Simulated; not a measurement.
**Geometry relaxation of Si (part 2 of 2)**

The same run, continued: Si (slab, 6 atoms in the cell); DFT PBEsol, scalar-relativistic, plane waves, PAW, no spin polarisation; cutoff 420 eV, 9×9×1 k-mesh, Gaussian smearing of 0.05 eV. The structure derives from an entry of the Crystallography Open Database. The input holds or restrains some coordinates. It belongs to a series of runs on one base structure; here: clean slab, lower half held.

Geometry of the input (Å; fractional positions):
```
3.8417  0.0000  0.0000
-1.9209  3.3270  0.0000
0.0000  0.0000  24.0577
Si 0.3333  0.6667  0.3533
Si 0.0000  0.0000  0.3859
Si 0.0000  0.0000  0.4837
Si 0.6667  0.3333  0.5163
Si 0.6667  0.3333  0.6141
Si 0.3333  0.6667  0.6467
```

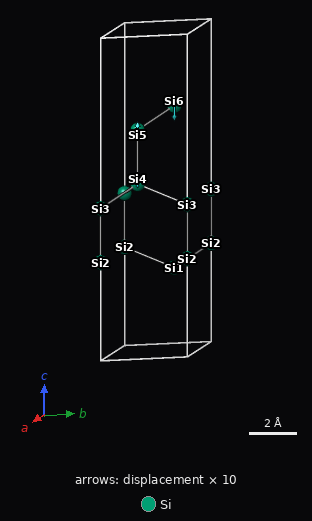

The starting structure with the displacements as teal arrows, magnified 10 times (ball-and-stick view of the cell of the calculation, with the vacuum cut short, seen slightly off an axis). The atom that moves furthest is Si6 (0.070 Å). The cell doesn't change. Distances before and after: Si4–Si5 2.353 → 2.412 Å, Si5–Si6 2.353 → 2.318 Å. Among the angles that change: Si4–Si5–Si6 109.5° → 106.9°, Si6–Si5–Si6 109.5° → 111.9°. Over 3 geometry steps the energy falls by 6.0 meV per atom. Largest force component left free by the constraints: 0.77 eV/Å at the start, 0.018 eV/Å at the end. (Atoms are counted from 1 in the order of the input.)

```
WARN: The input density's exchange-correlation potential varies sharply where the density is thin. Do not read a vacuum level from v_tot or v_xc, or from such a field of the output density. On a cell that repeats whose density bears no net charge and no dipole along the vacuum's axis use v_es (v_loc + v_h of the components); under efield.dipole_correction with no amplitude use v_es + v_field, which holds any external_charges[].barrier, or the levels of the report's work_function block, which leave it out; under a non-zero efield.amplitude the vacuum is tilted and has no level; on a cell that repeats and bears such a dipole with no correction it is tilted too, and efield.dipole_correction with no amplitude gives each side of its ramp a level where efield: is served; in a cell that repeats whose density bears a net charge (total_charge, or a fill off its count) it is curved and has none; of a slab under crystal.periodic whose density bears no net charge use v_es, which has a level on each side, short of where the two are joined; of another it falls or rises all the way out and has none; of a slab beside external_charges read slab_vacuum_level instead, which it has where they leave it neutral. The grid or the basis barely resolves most such structure, and the values can differ between equally converged runs; as a rule a tighter scf.convergence.dr2_threshold does not remove it. Where the density itself ripples (under the LDA too) a higher basis.ecutwfc lessens it. The files hold the spikes' plane waves up to the density's cutoff. Files: v_tot and the like, and their columns of v_z.tsv (output.write_potential); v_xc and the like, and their columns of v_comp_z.tsv (output.write_potential_components); where files of the output density stand in their place, no point of their own thin density is over the threshold below, and this is of outcome.potential() and, of a run that writes arrays (npy), the arrays of these names. Measured: with its Gaussian average of σ = 0.25 Å subtracted twice, the exchange-correlation potential is over 0.1 eV at 5 of the grid points where the equally averaged density (valence and model cores) is under 1e-3 e/Å³, and 0.136 eV at the most among them, at an averaged density of 2.4e-7 e/Å³. See output.write_potential in the manual, Limitations
SCF converged after 4 iterations
Free energy (F): -3726.392095 eV
Harris-Foulkes:  -3726.392095 eV  (|F-HF|=1.48e-9)
Internal energy: -3726.386000 eV  (E = F + TS)
E sigma→0 (E₀):  -3726.389047 eV
Entropy (-TS):   -0.006095 eV (-1.016 meV/atom)
Fermi energy:    -0.571842 eV
Dipole field:    D = 0.005579 V/Å  (p = 0.009481 e·Å, saw-weighted, corrected)
Work function:   Φ+ = 4.8057 eV   Φ− = 4.9400 eV
Levels:          The Fermi level and band energies are counted from a zero that moves with the ramp; work functions are not
--- Per-component energies (eV) ---
  E_band       = -129.259009
  E_kinetic    = 237.324567
  E_local      = -6433.777109  (includes V_loc(G=0)·N_el)
  E_nonlocal   = 156.709131
  E_hartree    = 3100.851428
  E_xc         = -325.384971
  E_vxc        = -277.254928  (∫ρ·V_xc dr)
  E_paw        = -2992.806308  (= ΣΔE_a)
  E_vpaw       = -13.967416  (= ΣTr[D̂ρ^β])
  E_aug_tail   = 0.000037  (compensation charges beyond the density's cutoff)
  E_efield     = 0.000026  (sawtooth field / dipole correction)
  E_vefield    = 0.001169  (∫n·V_field dr)
  E_ewald      = 2530.507833
  E_core_change = 0.189364  (= ΣΔE_core)
  E_smearing   = -0.006095  (= −TS)
  E_closure    = -0.000000  (closes the sum)
  Σ components = -3726.392095   (vs F -3726.392095, Δ=0.00e0)
--- Forces (eV/Å), atoms counted from 1 ---
  atom   1  Si     0.00000000    -0.00000000     0.47368800
  atom   2  Si    -0.00000000     0.00000000    -0.79149100
  atom   3  Si     0.00000000    -0.00000000     0.33012939
  atom   4  Si     0.00000000     0.00000000     0.01136103
  atom   5  Si     0.00000000    -0.00000000    -0.00550260
  atom   6  Si    -0.00000000     0.00000000    -0.01820403
  max |Σ_I F_I| component: 1.92e-5 eV/Å
--- Band table (eV; the first three rows and the last of 12) ---
  k-point 0: bands = ["-12.2641", "-11.4726", "-10.5350", "-6.4360", "-4.1529", "-1.6466", "-1.6466", "-1.2117", "-1.2117", "-1.1941", "-0.6959", "-0.6959", "0.3768", "1.0780", "1.9302", "2.2792", "2.4344", "2.4344"]
  k-point 1: bands = ["-12.1203", "-11.3296", "-10.3907", "-6.3699", "-4.1292", "-2.7017", "-2.1932", "-1.9609", "-1.7392", "-1.4563", "-0.9996", "-0.8908", "0.3500", "1.6858", "2.0997", "2.3648", "2.7596", "2.8987"]
  k-point 2: bands = ["-11.6956", "-10.9084", "-9.9658", "-6.3269", "-4.6666", "-3.9814", "-3.6426", "-2.9643", "-2.5152", "-1.9542", "-1.3323", "-0.7879", "-0.1127", "1.2055", "1.7830", "2.1186", "3.2474", "3.4606"]
  k-point 11: bands = ["-9.2409", "-9.2041", "-8.0881", "-7.7706", "-7.4217", "-7.2146", "-4.8086", "-4.7461", "-4.4986", "-2.9446", "-2.8993", "-1.0700", "-0.3748", "1.9118", "2.0292", "3.3059", "4.0395", "4.1175"]
--- Relaxed structure (4 steps of the walk, 4 accepted, 0 SCFs on fresh bases) ---
  F+E_penalty+E_count = -3726.39209456 eV   max|allowed force component| = 1.820e-2 eV/Å
  atoms:
    - { symbol: Si, position: [0.33333333333333337, 0.6666666666666667, 0.3533174612] }
    - { symbol: Si, position: [0.0, 0.0, 0.38591358089999994] }
    - { symbol: Si, position: [0.0, 0.0, 0.48370194009999995] }
    - { symbol: Si, position: [0.6666666666666665, 0.33333333333333337, 0.5154835052339274] }
    - { symbol: Si, position: [0.6666666666666665, 0.33333333333333337, 0.6157433154567393] }
    - { symbol: Si, position: [0.33333333333333337, 0.6666666666666667, 0.6437620831673533] }
```

**Trajectory as extended XYZ (Å, eV, eV/Å), 4 frames, from step=1 to step=4**
```
6
Lattice="3.8417 0.0000 0.0000 -1.9209 3.3270 0.0000 0.0000 0.0000 24.0577" Properties=species:S:1:pos:R:3:forces:R:3 step=1 energy=-3726.35591
Si    0.0000    2.2180    8.5000    0.0000   0.0000   0.4906
Si    0.0000    0.0000    9.2842    0.0000   0.0000  -0.7673
Si    0.0000    0.0000   11.6367    0.0000   0.0000   0.3800
Si    1.9209    1.1090   12.4209    0.0000   0.0000  -0.3800
Si    1.9209    1.1090   14.7735    0.0000   0.0000   0.7673
Si    0.0000    2.2180   15.5577    0.0000   0.0000  -0.4906
6
Lattice="3.8417 0.0000 0.0000 -1.9209 3.3270 0.0000 0.0000 0.0000 24.0577" Properties=species:S:1:pos:R:3:forces:R:3 step=2 energy=-3726.38699
Si    0.0000    2.2180    8.5000    0.0000   0.0000   0.4852
Si    0.0000    0.0000    9.2842    0.0000   0.0000  -0.7844
Si    0.0000    0.0000   11.6367    0.0000   0.0000   0.3198
Si    1.9209    1.1090   12.4058    0.0000   0.0000  -0.1856
Si    1.9209    1.1090   14.7841    0.0000   0.0000   0.3100
Si    0.0000    2.2180   15.4919    0.0000   0.0000  -0.1453
6
Lattice="3.8417 0.0000 0.0000 -1.9209 3.3270 0.0000 0.0000 0.0000 24.0577" Properties=species:S:1:pos:R:3:forces:R:3 step=3 energy=-3726.39209
Si    0.0000    2.2180    8.5000    0.0000   0.0000   0.4735
Si    0.0000    0.0000    9.2842    0.0000   0.0000  -0.7917
Si    0.0000    0.0000   11.6367    0.0000   0.0000   0.3305
Si    1.9209    1.1090   12.4013    0.0000   0.0000   0.0109
Si    1.9209    1.1090   14.8134    0.0000   0.0000  -0.0054
Si    0.0000    2.2180   15.4874    0.0000   0.0000  -0.0180
6
Lattice="3.8417 0.0000 0.0000 -1.9209 3.3270 0.0000 0.0000 0.0000 24.0577" Properties=species:S:1:pos:R:3:forces:R:3 step=4 energy=-3726.39210
Si    0.0000    2.2180    8.5000    0.0000   0.0000   0.4737
Si    0.0000    0.0000    9.2842    0.0000   0.0000  -0.7915
Si    0.0000    0.0000   11.6367    0.0000   0.0000   0.3301
Si    1.9209    1.1090   12.4013    0.0000   0.0000   0.0114
Si    1.9209    1.1090   14.8134    0.0000   0.0000  -0.0055
Si    0.0000    2.2180   15.4874    0.0000   0.0000  -0.0182
```

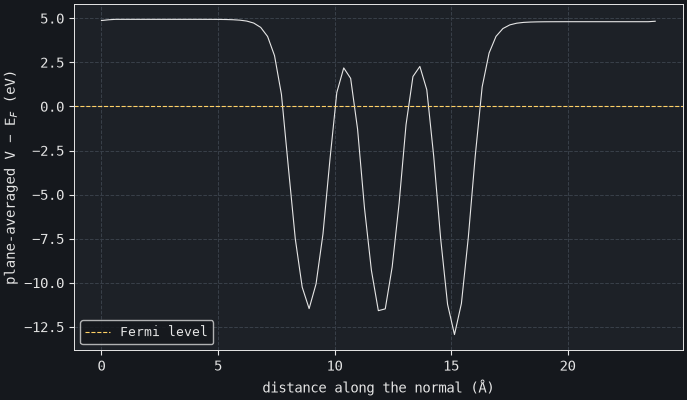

Plane average of the electrostatic potential energy of an electron across the cell, from the Fermi level. The vacuum level lies 4.81 eV above the Fermi level on the upper side and 4.94 eV on the lower.

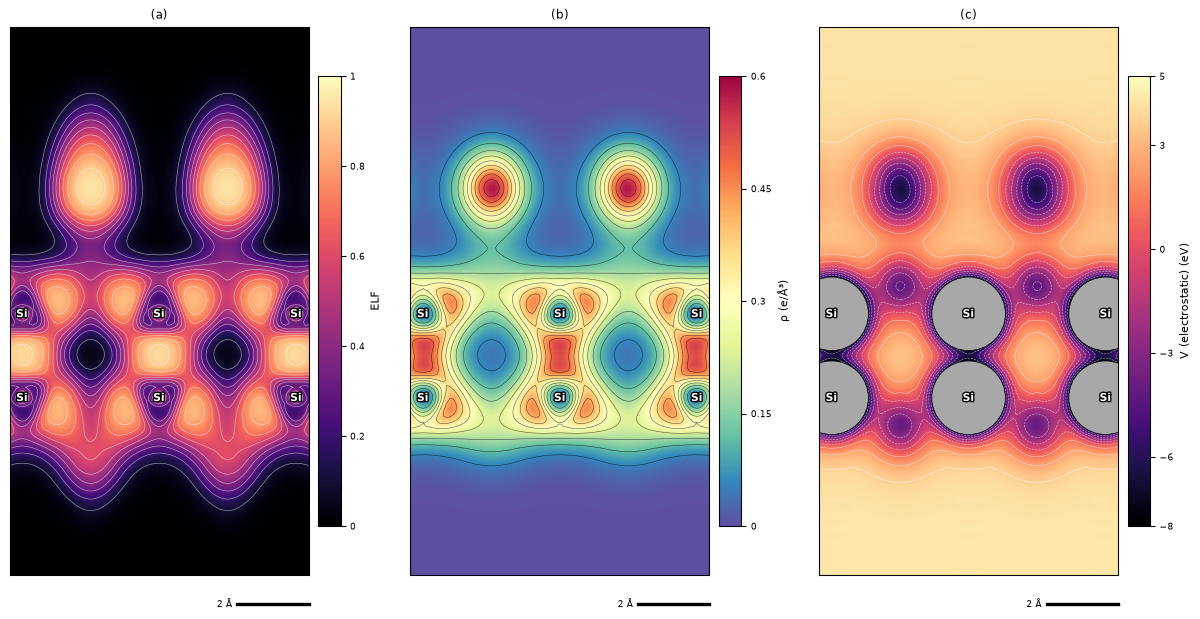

(a) ELF; (b) valence pseudo-density; (c) electrostatic potential energy of an electron on the (010) plane of the calculation cell, a cut from vacuum to vacuum. Grey discs, where drawn, cover atomic cores. The density dies away to nearly zero in the vacuum. In a PAW calculation such maps are meaningful between the atoms, not at the nuclei.

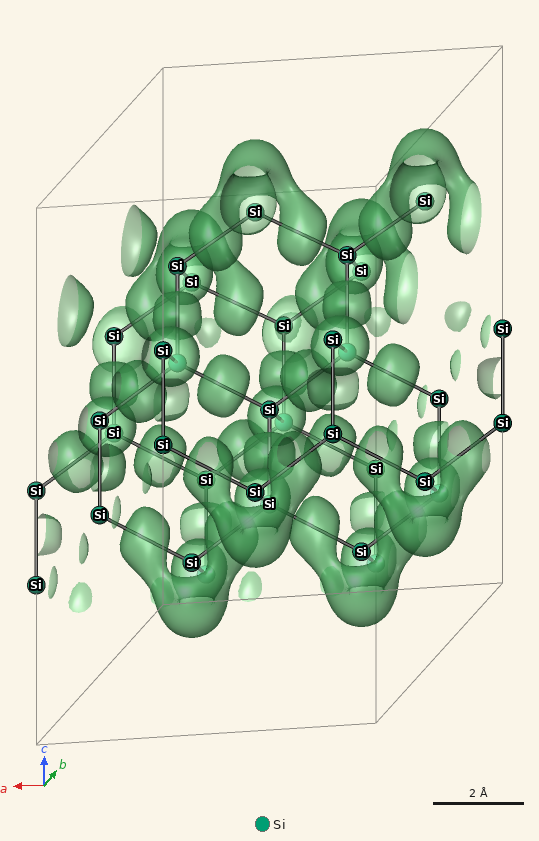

Isosurface of the ELF at 0.8 (green), seen at an oblique angle. Only the valence region is drawn (cores and ρ < 0.01 e/Å³ removed). Sticks mark near contacts.

**Key numbers**

| quantity | value |
| --- | --- |
| outcome | converged under the restraints of the input |
| electrons treated | 24 |
| free energy | −3726.3921 eV |
| work function, top face | 4.81 eV |
| work function, bottom face | 4.94 eV |
| Fermi energy | −0.572 eV |
| gap on the k-point mesh | none (metallic) |
| final volume | 307.49 Å³ |
| work function (upper face) | 4.81 eV |
| largest force (length of the vector) at the end, held atoms and coordinates included | 0.791 eV/Å |
| hardware | 1 thread of Intel Xeon @ 2.70GHz, 189 GiB of memory available, shared host |
| wall time | 40 s |
| peak memory | 0.46 GiB |

**Remarks**

The program warns: the exchange-correlation potential is rough where the density is thin.
